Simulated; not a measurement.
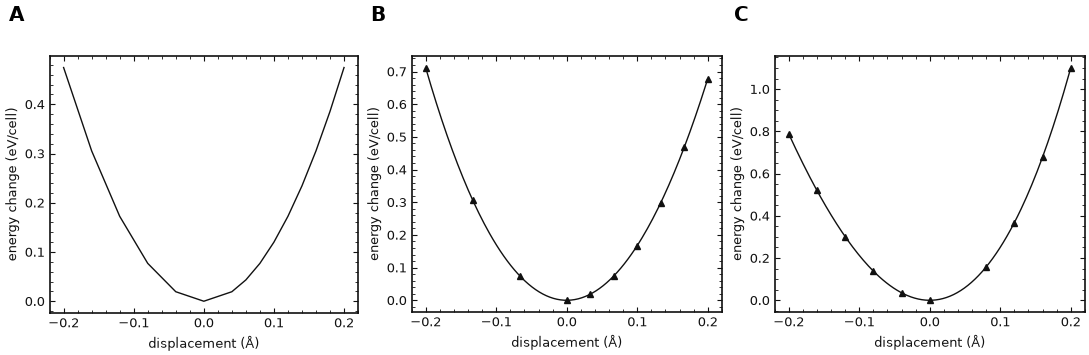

Each panel shows the energy change against displacement for one of these solids: C, Fd-3m (No. 227), 5.6 Å³/atom, direction [0.57735, 0.57735, 0.57735], moved atom 1; SiC, F-43m (No. 216), 10.3 Å³/atom, direction [0.0, 0.0, 1.0], moved atom 5; SiO₂, P4_2/mnm (No. 136), 7.8 Å³/atom, direction [-0.70711, -0.70711, 0.0], moved atom 3.

How it was computed, with an electronic-structure code: one atom of a crystal moved along a line, all else fixed, by plane-wave density functional theory with PAW datasets, free energies less that of the undisturbed cell, pressure positive in compression; scalar-relativistic. Level: r2SCAN, no spin polarisation.

Q: Match the panels to the solids.

A: A is SiC (energy change from 0.0000 eV/cell to 0.4747 eV/cell); B is SiO₂ (energy change from 0.0000 eV/cell to 0.7115 eV/cell); C is C (energy change from 0.00 eV/cell to 1.10 eV/cell).

Timing: 30 of the runs behind this (r2SCAN single point; inputs of 6 to 8 atoms) needed 1.6 to 29 s of wall time each (median 6.8 s), on 1 to 2 threads of various AMD EPYC and Intel Xeon processors. The hosts were shared with other jobs. The program was a development build.
